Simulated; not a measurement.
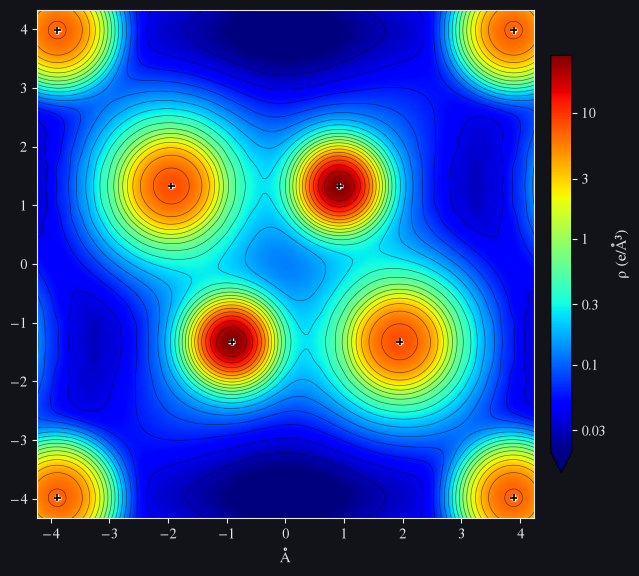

The valence electron density on a plane through atoms (crosses mark nuclei in the plane).

Method: DFT PBE, scalar-relativistic, plane waves, PAW.

Candidates:
A. MnSe, a = 3.76 Å, b = 3.76 Å, c = 4.83 Å, α = 90.00°, β = 90.00°, γ = 120.00°. Space group P6₃/mmc; a cell that goes back to a database of computed crystals (as listed there, or changed since), not necessarily the ambient phase; computed without spin polarisation.
B. CaMn₂Bi₂, a = 4.60 Å, b = 4.60 Å, c = 7.77 Å, α = 90.00°, β = 90.00°, γ = 120.00°. Space group P-3m1; a cell that goes back to a database of computed crystals (as listed there, or changed since), not necessarily the ambient phase; the program warned that this state isn't the lowest known; spin-polarised.
C. Ga₈CuP₈ (cell charge +1, with a compensating background) (cell with a defect), a = 7.79 Å, b = 7.79 Å, c = 7.79 Å, α = 60.00°, β = 60.00°, γ = 60.00°. Computed without spin polarisation.

**Which system is this?**

Candidate B: CaMn₂Bi₂ on the (110) plane of the conventional cell, which holds Ca, Mn and Bi. Mn–Bi (2.85 Å): the density is about 0.3 e/Å³ at the midpoint. Ca–Bi (3.29 Å): the density is about 0.14 e/Å³ at the midpoint, with its minimum of 0.11 e/Å³ about 1.4 Å from Ca.

Run times: 3 timed runs behind this (inputs of 4 to 17 atoms) needed 2.3 to 3.2 min of wall time each, on 1 to 4 threads of Arm Neoverse V1. Among them: PBE relaxation (17 atoms), 2.3 min on 4 threads; PBE cell relaxation (4 atoms), 3.2 min on one thread. This isn't a like-for-like benchmark. The hosts were shared, and the program was a development build.
